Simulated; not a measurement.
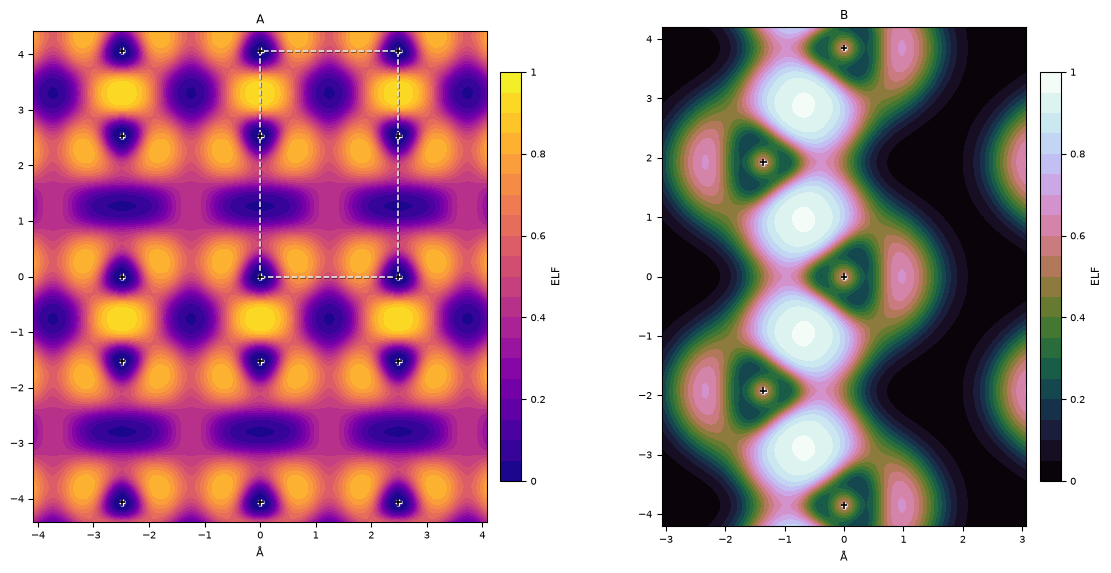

The ELF of 2 systems, each on a plane through atoms (crosses mark nuclei in the plane).

Level of theory: Kohn-Sham DFT of a periodic cell, revPBE, built-in PAW.

System 1: C, the (010) plane of the conventional cell. Space group P6₃/mmc; computed pressure about 28 GPa in this cell.

```yaml
crystal:
  lattice:
    - [2.48801, 0.00000, 0.00000]
    - [-1.24401, 2.15468, 0.00000]
    - [0.00000, 0.00000, 4.06294]
  atoms:
    - { symbol: C, position: [0.66667, 0.33333, 0.93750] }
    - { symbol: C, position: [0.33333, 0.66667, 0.43750] }
    - { symbol: C, position: [0.66667, 0.33333, 0.56250] }
    - { symbol: C, position: [0.33333, 0.66667, 0.06250] }
```

System 2: Si, the (110) plane of the conventional cell. Space group Fd-3m; a cell that goes back to a database of computed crystals (as listed there, or changed since), not necessarily the ambient phase; computed pressure about 3 GPa in this cell.

Which map belongs to which system?

Panel A is system 1, C: the plane holds C. C–C (1.52 Å): the ELF peaks at about 0.95 between the atoms: a covalent bond. Panel B is system 2, Si: the plane holds Si. Si–Si (2.36 Å): the ELF peaks at about 0.95 between the atoms, as expected for a shared electron pair.

Wall-clock times: revPBE band structure (2 atoms), 0.46 s on 2 threads of AMD EPYC 9B45 (Zen 5); revPBE single point (4 atoms), 0.85 s on 2 threads of AMD EPYC 7B13 (Zen 3). Launch command: `dft run input.yaml --threads 2 --pin off --max-ram 5120MiB --backend cpu --events-out ev --progress --plain --runs-dir out`. Each time covers all that its run computed. The hosts were shared, and the program was a development build.
